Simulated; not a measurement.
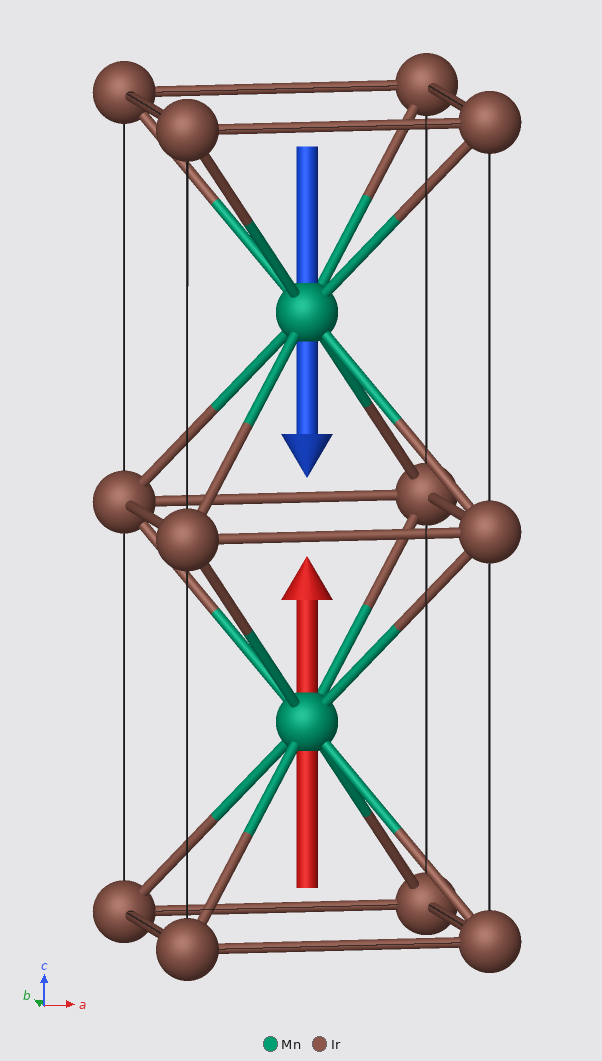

Structure drawing (ball-and-stick), viewed slightly off an axis. Lines trace the edges of the simulation cell. Arrows are the site magnetic moments above 0.25 μB; longer means larger, and red and blue are up and down (without spin-orbit coupling the axis itself is arbitrary).

This is the state reached for MnIr. Results below were computed with DFT PBE, scalar-relativistic, plane waves, PAW; the settings were plane waves up to 420 eV, 12×12×5 k-points, Gaussian smearing of 0.05 eV, collinear spins.

Describe the spin arrangement.

Answer. Antiferromagnetic (within this cell). Site moments: 1 Mn +2.2 μB and 1 Mn −2.2 μB. The net spin moment of the whole cell is 0.0 μB.

Origin of the cell: a structure as deposited in the Crystallography Open Database. Earlier steps of the study, as a rule a relaxation of our own, may have changed the cell and positions, so they can lie some per cent off the listed ones. It went into a calculation with the program.

At this level of theory the run's own cell isn't at rest (stretched, at -7 GPa), so its distances can differ from those at equilibrium, the more so the softer the solid, and its magnetic state may change on relaxation.

The PBE single point behind this (4 atoms in its input) took 47 s on 4 threads of Arm Neoverse V2, with a peak memory of 1.5 GiB. Launch command: `dft run input.yaml --threads 4 --pin off --max-ram 9216MiB --backend cpu --events-out ev --progress --plain --runs-dir out`. The host was shared with other jobs. The program was a development build.
